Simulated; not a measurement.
LaSi2Ir2

Input file:

```
crystal:
  lattice:
    - [4.207525205, 0.0, 0.0]
    - [0.0, 4.207525205, 0.0]
    - [0.0, 0.0, 9.95695143]
  atoms:
    - { symbol: La, position: [0.0, 0.5, 0.25644064] }
    - { symbol: La, position: [0.5, 0.0, 0.74355936] }
    - { symbol: Si, position: [0.5, 0.0, 0.12748989] }
    - { symbol: Si, position: [0.0, 0.5, 0.87251011] }
    - { symbol: Si, position: [0.5, 0.5, 0.5] }
    - { symbol: Si, position: [0.0, 0.0, 0.5] }
    - { symbol: Ir, position: [0.5, 0.0, 0.37372892] }
    - { symbol: Ir, position: [0.0, 0.5, 0.62627108] }
    - { symbol: Ir, position: [0.5, 0.5, 0.0] }
    - { symbol: Ir, position: [0.0, 0.0, 0.0] }
basis:
  ecutwfc: 420
kpoints:
  mp_grid: { grid: [8, 8, 4] }
hamiltonian:
  xc: pbesol
scf:
  occupations: { method: gaussian, width: 0.1 }
output:
  forces: true
  stress: true
  eigenvalues: true
  write_density: true
  write_potential: true
  elf: true
  volumetric_format: npy
relax:
  adjacent_minimum: "off"
  f_tol: 0.005
  max_steps: 80
  cell: { stress_tol: 0.05 }
```

Run with:

```sh
dft run input.yaml --threads 4 --pin off --max-ram 10240MiB --backend cpu --events-out ev --progress --plain --runs-dir out
```

Below, planes, directions and counts refer to the conventional cell (a = 4.17 Å, b = 4.17 Å, c = 9.92 Å, α = 90.00°, β = 90.00°, γ = 90.00°).

The fields are those of the run's last geometry, not of the input's.

Space group P4/nmm; a structure from a database of computed crystals, not necessarily the ambient phase; computed without spin polarisation.

Level of theory: DFT PBEsol, scalar-relativistic, plane waves, PAW.

Q: What will maps of the valence pseudo-density and electron localisation function show?

A: Si–Ir (2.43 Å): ρ is about 0.6 e/Å³ halfway; the ELF peaks at about 0.80 in the valence shell of Si, 0.9 Å from its nucleus, and is about 0.45 at the midpoint.
La–Si (3.20 Å): the density is about 0.15 e/Å³ at the midpoint; the ELF peaks at about 0.55 in the valence shell of Si, 1.0 Å from its nucleus, and drops to about 0.10 between the two atoms (no shared electron pair shows on this line).
La–Ir (3.29 Å): ρ at the midpoint is about 0.17 e/Å³; the ELF is about 0.15 at the midpoint: no shared electron pair shows on this line.

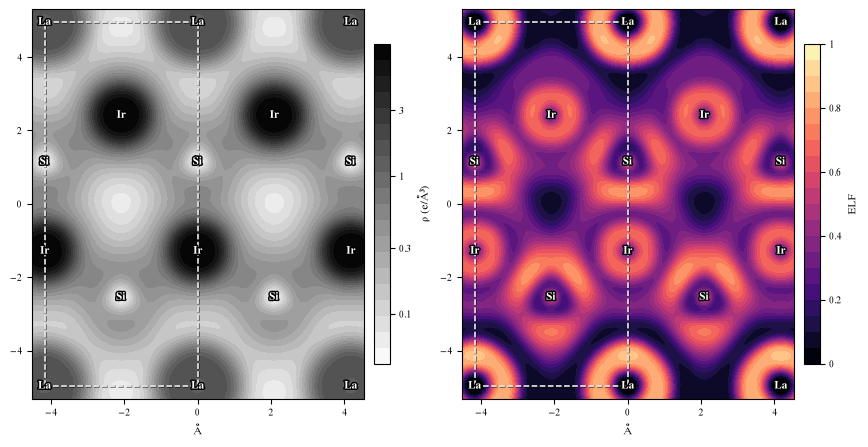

Computed valence pseudo-density and electron localisation function on the (010) plane of the conventional cell, in this order. 

In a PAW calculation such maps are meaningful between the atoms, not at the nuclei.

Cost: the PBEsol cell relaxation behind this (10 atoms in its input) needed 2.4 min (wall time) on 4 threads of Arm Neoverse N1, with a peak memory of 0.88 GiB. The host was shared, so the time is rough. The program was a development build.
